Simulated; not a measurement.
Geometry relaxation of SnBi2Te4 (part 1 of 2)

System: SnBi2Te4 (R-3m, 7 atoms in the cell).
Method: DFT, PBE, plane waves, PAW, no spin polarisation.

The structure derives from a Materials Project entry. Figures and captions count atoms from 1; the log counts them from 0 in places.

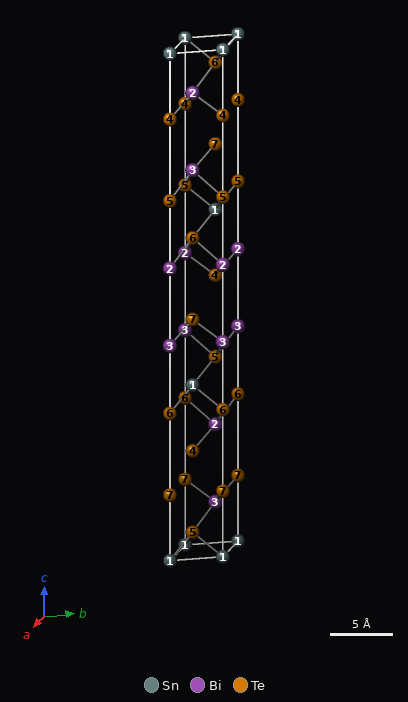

Figure 1. The input geometry (ball-and-stick view of the cell 3 times as large as that of the calculation, set on its symmetry axes, seen slightly off an axis; atoms are numbered from 1 in the order of the input). Near neighbours in the crystal (not all of them lie inside the picture): Sn has 6 Te at 3.15 Å; Bi has 6 Te at 3.06 to 3.27 Å; Te has 3 Bi at 3.06 Å; Te has 3 Bi at 3.27 Å and 3 Sn at 3.15 Å.

Input:
```yaml
crystal:
  lattice:
    - [2.2097397187, 1.2757938214, 14.3652715487]
    - [-2.2097397187, 1.2757938214, 14.3652715487]
    - [0.0, -2.5515876428, 14.3652715487]
  atoms:
    - { symbol: Sn, position: [0.0, 0.0, 0.0] }
    - { symbol: Bi, position: [0.5762347197, 0.5762347197, 0.5762347197] }
    - { symbol: Bi, position: [0.4237652803, 0.4237652803, 0.4237652803] }
    - { symbol: Te, position: [0.8705179145, 0.8705179145, 0.8705179145] }
    - { symbol: Te, position: [0.7097044946, 0.7097044946, 0.7097044946] }
    - { symbol: Te, position: [0.2902955054, 0.2902955054, 0.2902955054] }
    - { symbol: Te, position: [0.1294820855, 0.1294820855, 0.1294820855] }
basis:
  ecutwfc: 420
kpoints:
  mp_grid: { grid: [6, 6, 6] }
hamiltonian:
  xc: pbe
scf:
  occupations: { method: fixed }
output:
  forces: true
  stress: true
  eigenvalues: true
relax:
  adjacent_minimum: "off"
  f_tol: 0.01
  max_steps: 30
  cell: { stress_tol: 0.1, fix: [volume] }
```

Launch command:
```bash
dft run input.yaml --threads 1 --pin off --max-ram 2560MiB --backend cpu --events-out ev --progress --plain --runs-dir out
```

Output:
```
basis.fft_grid_basis auto: the FFT boxes are laid along the combinations [[1, 0, -1], [0, 1, -1], [0, 0, 1]] of the cell's own vectors, 4.419, 4.419 and 14.590 Å long. The dense box has 30×30×100 points. Along the cell's own vectors, as sized, it would have 100×100×100, 11.11 times as many. Of the 12 symmetry operations that the crystal satisfies within crystal.symmetry.tolerance (time reversal apart; of a slab, those that keep its plane) the dense box along the cell's own vectors carries 12, and the one as laid loses 8 of those. basis.fft_grid_basis: typed keeps the cell's own vectors: state it where this run's energies or levels are differenced outside the engine with another run's, or held beside a run that keeps those vectors.
Engine: dft, x86_64-unknown-linux-gnu
Pseudopotentials: kind: paw
Pseudopotential: Sn, paw, valence charge 14, recommended cutoff 420 eV (normal), Sn.paw
Pseudopotential: Bi, paw, valence charge 15, recommended cutoff 420 eV (normal), Bi.paw
Pseudopotential: Te, paw, valence charge 16, recommended cutoff 420 eV (normal), Te.paw
Functional definition: PBE
  parameter kappa = 0.804
  parameter beta = 0.06672455060314922
  exchange = pbe_x(kappa = kappa, mu = beta*pi^2/3)
  correlation = pbe_c(beta = beta)
Crystal: 7 atoms, lattice volume = 242.989 Å³
Basis set: ecut = 420 eV, 4819 PW (Γ), FFT grids on a1−a3, a2−a3, a3, exchange–correlation on 60×60×200 points (8 copies of the dense FFT grid, shifted against one another)
Bands: 65, of which v1, the nominal top of the filled ones, is band 54 counted from 1 (53 counted from 0)
Symmetry: 12 space group operations
Space group: R-3m (ITA 166), of the structure as read, at distance tolerance 6.2e-5 Å
k-points: 32 of 216
Non-local potential: Sn, projectors of the file, l = 0: 2, l = 1: 2, l = 2: 2, l = 3: 2
Non-local potential: Bi, projectors of the file, l = 0: 2, l = 1: 2, l = 2: 2, l = 3: 2
Non-local potential: Te, projectors of the file, l = 0: 2, l = 1: 2, l = 2: 2, l = 3: 2
PAW form: soft (Blöchl's): semilocal exchange-correlation on the pseudo side does not see the compensation charge
PAW one-centre angular grid: Sn, 590 points (default); XC on 64 Gauss nodes
PAW one-centre angular grid: Bi, 590 points (default); XC on 64 Gauss nodes
PAW one-centre angular grid: Te, 590 points (default); XC on 64 Gauss nodes
Initial density: superposition of atomic densities (neutral atoms: chi_scale 0, normalization atom), corrected by the library's trained network
Initial wavefunctions: pseudopotential atomic-orbital guess
Functional: x = pbe(κ = 0.804, μ = 0.2195149727645171), c = pbe(β = 0.06672455060314922)
SCF iter   1: F=—  HF=-58738.921833 eV  |F-HF|=—  |Δ(HF+E_count)|=         —  Δρ=1.57e-3  dr2=5.66e-2  ethr=1.77e-3  ⟨swp⟩=5.1  Hψ=6907  notcnv=0  defer=264
preconditioner: auto → Resta (q_TF=auto, 2.383 Å⁻¹)  ε∞=4.2  [insulator: Δε(μ)=0.569 eV  Ē_g=8.255 eV  n_scr=58 (ndim 8)  ℏωp=14.7 eV  f_vac=0.032  ε∞_Penn≈4.2]
SCF iter   2: F=—  HF=-58738.917737 eV  |F-HF|=—  |Δ(HF+E_count)|=   4.10e-3  Δρ=1.02e-3  dr2=4.28e-2  ethr=5.24e-5  ⟨swp⟩=3.1  Hψ=3006  notcnv=0  defer=284
SCF iter   3: F=—  HF=-58738.914720 eV  |F-HF|=—  |Δ(HF+E_count)|=   3.02e-3  Δρ=5.04e-4  dr2=7.21e-4  ethr=3.97e-5  ⟨swp⟩=2.1  Hψ=2104  notcnv=0  defer=284
SCF iter   4: F=—  HF=-58738.915026 eV  |F-HF|=—  |Δ(HF+E_count)|=   3.06e-4  Δρ=1.68e-4  dr2=7.94e-5  ethr=6.68e-7  ⟨swp⟩=2.6  Hψ=3988  notcnv=0  defer=284
SCF iter   5: F=—  HF=-58738.915020 eV  |F-HF|=—  |Δ(HF+E_count)|=   6.02e-6  Δρ=7.46e-5  dr2=1.35e-5  ethr=7.36e-8  ⟨swp⟩=2.6  Hψ=3589  notcnv=0  defer=155
SCF iter   6: F=—  HF=-58738.915028 eV  |F-HF|=—  |Δ(HF+E_count)|=   8.24e-6  Δρ=1.43e-5  dr2=7.38e-7  ethr=1.25e-8  ⟨swp⟩=2.0  Hψ=3689  notcnv=0  defer=157
SCF iter   7: F=—  HF=-58738.915029 eV  |F-HF|=—  |Δ(HF+E_count)|=   6.15e-7  Δρ=5.45e-6  dr2=2.25e-7  ethr=9.26e-11  ⟨swp⟩=14.8  Hψ=12067  notcnv=0
SCF iter   8: F=-58738.915029 eV  HF=-58738.915029 eV  |F-HF|=1.16e-8  |Δ(HF+E_count)|=   9.85e-8  Δρ=1.83e-6  dr2=1.92e-8  ethr=9.26e-11  ⟨swp⟩=5.3  Hψ=6778  notcnv=0
SCF 1 converged in 8 iterations: F = -58738.915029 eV  dr2 = 1.92e-8
  greatest PAW one-centre occupation: 0.998 electrons in one spin orbital (limit 2), on the Te atom at site 6 (counted from 0), in its partial waves of l = 2
relax step   1: F+E_penalty+E_count = -58738.91502878 eV  Δ(F+E_penalty+E_count) = +0.000e0 eV  max|allowed force component| = 2.226e-1 eV/Å  Δτ_max = 0.0000 Å  P = +1.397 GPa  Ω = 242.989 Å³  fix = [volume]  reactions: volume +1.397 GPa  (8 SCF iters, dr2 threshold 1.00e-7 eV, accepted)
Basis set: ecut = 420 eV, 4811 PW (Γ), FFT grids on a1−a3, a2−a3, a3, exchange–correlation on 60×60×200 points (8 copies of the dense FFT grid, shifted against one another)
Initial density: handed on by an earlier stage of this run
Initial wavefunctions: those handed on with the density
iter 1 solved again at ethr=4.49e-5 eV; its pass at ethr=3.10e-3 eV (dr2=4.85e-2 eV) is discarded
SCF iter   1: F=—  HF=-58738.918611 eV  |F-HF|=—  |Δ(HF+E_count)|=         —  Δρ=4.08e-3  dr2=4.71e-2  ethr=4.49e-5  ⟨swp⟩=2.0  Hψ=8631  notcnv=0  defer=281
preconditioner: auto → Resta (q_TF=auto, 2.383 Å⁻¹)  ε∞=4.3  [insulator: Δε(μ)=0.438 eV  Ē_g=8.128 eV  n_scr=58 (ndim 8)  ℏωp=14.7 eV  f_vac=0.020  ε∞_Penn≈4.3]
SCF iter   2: F=—  HF=-58738.917491 eV  |F-HF|=—  |Δ(HF+E_count)|=   1.12e-3  Δρ=2.49e-3  dr2=2.99e-2  ethr=4.36e-5  ⟨swp⟩=3.0  Hψ=2307  notcnv=0  defer=283
SCF iter   3: F=—  HF=-58738.917704 eV  |F-HF|=—  |Δ(HF+E_count)|=   2.14e-4  Δρ=1.31e-3  dr2=1.65e-2  ethr=2.77e-5  ⟨swp⟩=2.9  Hψ=2293  notcnv=0  defer=284
SCF iter   4: F=—  HF=-58738.917349 eV  |F-HF|=—  |Δ(HF+E_count)|=   3.55e-4  Δρ=2.88e-4  dr2=1.87e-4  ethr=1.53e-5  ⟨swp⟩=2.1  Hψ=2112  notcnv=0  defer=284
SCF iter   5: F=—  HF=-58738.917457 eV  |F-HF|=—  |Δ(HF+E_count)|=   1.08e-4  Δρ=1.02e-4  dr2=1.93e-5  ethr=1.73e-7  ⟨swp⟩=2.1  Hψ=2719  notcnv=0  defer=282
SCF iter   6: F=—  HF=-58738.917472 eV  |F-HF|=—  |Δ(HF+E_count)|=   1.46e-5  Δρ=2.09e-5  dr2=1.87e-6  ethr=1.78e-8  ⟨swp⟩=2.0  Hψ=2616  notcnv=0  defer=283
SCF iter   7: F=-58738.917473 eV  HF=-58738.917473 eV  |F-HF|=1.43e-7  |Δ(HF+E_count)|=   1.04e-6  Δρ=7.49e-6  dr2=1.56e-7  ethr=6.48e-10  ⟨swp⟩=13.4  Hψ=11723  notcnv=0
SCF 2 converged in 7 iterations: F = -58738.917473 eV  dr2 = 1.56e-7
relax step   2: F+E_penalty+E_count = -58738.91747276 eV  Δ(F+E_penalty+E_count) = -2.444e-3 eV  max|allowed force component| = 2.005e-1 eV/Å  Δτ_max = 0.1934 Å  P = +0.086 GPa  Ω = 242.989 Å³  energy of the carried Pulay correction = +1.359e-17 eV  fix = [volume]  reactions: volume +0.086 GPa  (7 SCF iters, dr2 threshold 7.00e-7 eV, accepted)
Basis set: ecut = 420 eV, 4799 PW (Γ), FFT grids on a1−a3, a2−a3, a3, exchange–correlation on 60×60×200 points (8 copies of the dense FFT grid, shifted against one another)
iter 1 solved again at ethr=1.08e-5 eV; its pass at ethr=3.10e-3 eV (dr2=1.17e-2 eV) is discarded
SCF iter   1: F=—  HF=-58738.935916 eV  |F-HF|=—  |Δ(HF+E_count)|=         —  Δρ=1.70e-3  dr2=1.39e-2  ethr=1.08e-5  ⟨swp⟩=2.6  Hψ=8455  notcnv=0  defer=284
preconditioner: auto → Resta (q_TF=auto, 2.383 Å⁻¹)  ε∞=4.2  [insulator: Δε(μ)=0.521 eV  Ē_g=8.181 eV  n_scr=58 (ndim 8)  ℏωp=14.7 eV  f_vac=0.024  ε∞_Penn≈4.2]
SCF iter   2: F=—  HF=-58738.935530 eV  |F-HF|=—  |Δ(HF+E_count)|=   3.86e-4  Δρ=1.15e-3  dr2=9.46e-3  ethr=1.08e-5  ⟨swp⟩=3.0  Hψ=2383  notcnv=0  defer=284
SCF iter   3: F=—  HF=-58738.935121 eV  |F-HF|=—  |Δ(HF+E_count)|=   4.09e-4  Δρ=6.83e-4  dr2=2.01e-3  ethr=8.76e-6  ⟨swp⟩=2.1  Hψ=2206  notcnv=0  defer=283
SCF iter   4: F=—  HF=-58738.935116 eV  |F-HF|=—  |Δ(HF+E_count)|=   5.21e-6  Δρ=2.97e-4  dr2=2.89e-4  ethr=1.86e-6  ⟨swp⟩=1.4  Hψ=1997  notcnv=0  defer=283
SCF iter   5: F=—  HF=-58738.935167 eV  |F-HF|=—  |Δ(HF+E_count)|=   5.14e-5  Δρ=7.08e-5  dr2=2.25e-5  ethr=2.68e-7  ⟨swp⟩=2.4  Hψ=2922  notcnv=0  defer=255
SCF iter   6: F=-58738.935172 eV  HF=-58738.935172 eV  |F-HF|=2.72e-7  |Δ(HF+E_count)|=   4.65e-6  Δρ=1.22e-5  dr2=5.92e-7  ethr=6.48e-10  ⟨swp⟩=12.8  Hψ=13772  notcnv=0
SCF 3 converged in 6 iterations: F = -58738.935172 eV  dr2 = 5.92e-7
relax step   3: F+E_penalty+E_count = -58738.93517215 eV  Δ(F+E_penalty+E_count) = -1.770e-2 eV  max|allowed force component| = 1.357e-2 eV/Å  Δτ_max = 0.0807 Å  P = +0.589 GPa  Ω = 242.989 Å³  fix = [volume]  reactions: volume +0.589 GPa  (6 SCF iters, dr2 threshold 7.00e-7 eV, accepted)
Basis set: ecut = 420 eV, 4751 PW (Γ), FFT grids on a1−a3, a2−a3, a3, exchange–correlation on 60×60×200 points (8 copies of the dense FFT grid, shifted against one another)
iter 1 solved again at ethr=8.47e-8 eV; its pass at ethr=3.10e-3 eV (dr2=9.15e-5 eV) is discarded
SCF iter   1: F=—  HF=-58738.935597 eV  |F-HF|=—  |Δ(HF+E_count)|=         —  Δρ=1.59e-4  dr2=6.59e-5  ethr=8.47e-8  ⟨swp⟩=3.0  Hψ=8756  notcnv=0  defer=279
preconditioner: auto → Resta (q_TF=auto, 2.383 Å⁻¹)  ε∞=4.2  [insulator: Δε(μ)=0.492 eV  Ē_g=8.176 eV  n_scr=58 (ndim 8)  ℏωp=14.7 eV  f_vac=0.024  ε∞_Penn≈4.2]
SCF iter   2: F=—  HF=-58738.935609 eV  |F-HF|=—  |Δ(HF+E_count)|=   1.18e-5  Δρ=9.55e-5  dr2=2.35e-5  ethr=6.10e-8  ⟨swp⟩=1.4  Hψ=1996  notcnv=0  defer=225
SCF iter   3: F=—  HF=-58738.935651 eV  |F-HF|=—  |Δ(HF+E_count)|=   4.24e-5  Δρ=1.62e-5  dr2=4.37e-6  ethr=2.18e-8  ⟨swp⟩=2.0  Hψ=2442  notcnv=0  defer=123
SCF iter   4: F=—  HF=-58738.935651 eV  |F-HF|=—  |Δ(HF+E_count)|=   9.99e-8  Δρ=1.16e-5  dr2=2.94e-6  ethr=4.05e-9  ⟨swp⟩=2.0  Hψ=2267  notcnv=0  defer=123
SCF iter   5: F=—  HF=-58738.935651 eV  |F-HF|=—  |Δ(HF+E_count)|=   7.95e-8  Δρ=5.14e-6  dr2=2.23e-7  ethr=2.73e-9  ⟨swp⟩=1.3  Hψ=1976  notcnv=0  defer=123
SCF iter   6: F=-58738.935651 eV  HF=-58738.935651 eV  |F-HF|=1.93e-9  |Δ(HF+E_count)|=   4.17e-8  Δρ=1.58e-6  dr2=1.71e-8  ethr=2.38e-11  ⟨swp⟩=10.6  Hψ=11566  notcnv=0
SCF 4 converged in 6 iterations: F = -58738.935651 eV  dr2 = 1.71e-8
relax step   4: F+E_penalty+E_count = -58738.93565146 eV  Δ(F+E_penalty+E_count) = -4.793e-4 eV  max|allowed force component| = 3.068e-3 eV/Å  Δτ_max = 0.0054 Å  P = +0.573 GPa  Ω = 242.989 Å³  energy of the carried Pulay correction = -2.039e-17 eV  fix = [volume]  reactions: volume +0.573 GPa  (6 SCF iters, dr2 threshold 2.58e-8 eV, accepted)
Initial wavefunctions: pseudopotential atomic-orbital guess (no wavefunctions were taken with the density)
iter 1 solved again at ethr=1.82e-7 eV; its pass at ethr=3.10e-3 eV (dr2=1.96e-4 eV) is discarded
SCF iter   1: F=—  HF=-58738.935133 eV  |F-HF|=—  |Δ(HF+E_count)|=         —  Δρ=8.12e-5  dr2=3.90e-7  ethr=1.82e-7  ⟨swp⟩=4.0  Hψ=12430  notcnv=0  defer=284
preconditioner: auto → Resta (q_TF=auto, 2.383 Å⁻¹)  ε∞=4.2  [insulator: Δε(μ)=0.491 eV  Ē_g=8.179 eV  n_scr=58 (ndim 8)  ℏωp=14.7 eV  f_vac=0.024  ε∞_Penn≈4.2]
SCF iter   2: F=—  HF=-58738.935570 eV  |F-HF|=—  |Δ(HF+E_count)|=   4.37e-4  Δρ=4.10e-5  dr2=1.03e-7  ethr=3.61e-10  ⟨swp⟩=3.3  Hψ=4781  notcnv=0  defer=281
SCF iter   3: F=—  HF=-58738.935662 eV  |F-HF|=—  |Δ(HF+E_count)|=   9.16e-5  Δρ=2.95e-6  dr2=9.52e-8  ethr=9.57e-11  ⟨swp⟩=2.1  Hψ=2572  notcnv=0  defer=281
SCF iter   4: F=—  HF=-58738.935662 eV  |F-HF|=—  |Δ(HF+E_count)|=   3.15e-7  Δρ=5.97e-7  dr2=2.67e-9  ethr=8.81e-11  ⟨swp⟩=1.6  Hψ=2064  notcnv=0  defer=281
SCF iter   5: F=—  HF=-58738.935662 eV  |F-HF|=—  |Δ(HF+E_count)|=   1.56e-9  Δρ=3.47e-7  dr2=2.82e-10  ethr=2.47e-12  ⟨swp⟩=2.0  Hψ=2462  notcnv=0  defer=281
SCF iter   6: F=-58738.935662 eV  HF=-58738.935662 eV  |F-HF|=6.55e-11  |Δ(HF+E_count)|=  9.46e-10  Δρ=1.13e-7  dr2=3.42e-11  ethr=1.00e-12  ⟨swp⟩=13.9  Hψ=11900  notcnv=0
SCF 5 converged in 6 iterations: F = -58738.935662 eV  dr2 = 3.42e-11
relax step   5: F+E_penalty+E_count = -58738.93566240 eV  Δ(F+E_penalty+E_count) = -1.094e-5 eV  max|allowed force component| = 3.059e-3 eV/Å  Δτ_max = 0.0000 Å  P = +0.572 GPa  Ω = 242.989 Å³  fix = [volume]  reactions: volume +0.572 GPa  stress off target by 3.53e-2 GPa on what of the cell is left free  SCF on the basis re-selected at this cell (its energy is not comparable with the rows above)  (6 SCF iters)
```

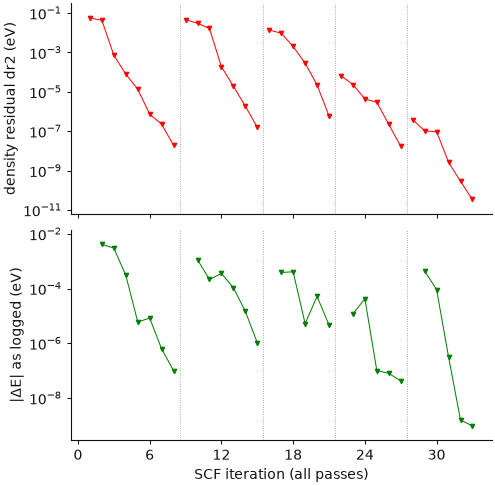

Figure 2. Convergence of the self-consistent field: density residual dr2 and size of the energy change against the SCF iteration. The dotted lines part the SCF passes of the relaxation: geometry steps, rejected trials and re-solves on a re-selected basis. The 5 passes take 6 to 8 iterations each, 33 in all.

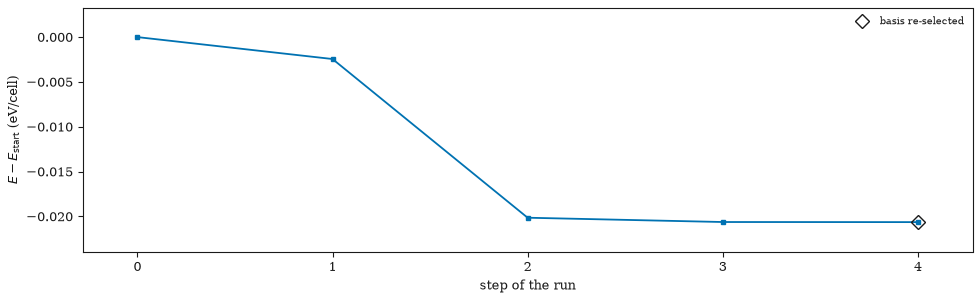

Figure 3. Progress of the relaxation, step by step (the first geometry is step 0 here and step 1 in the log).

Run time: the PBE fixed-volume relaxation behind this (7 atoms in its input) took 5.1 min of wall time on one thread of AMD EPYC (Zen 3), with a peak memory of 0.74 GiB. The host was shared, and the program was a development build.
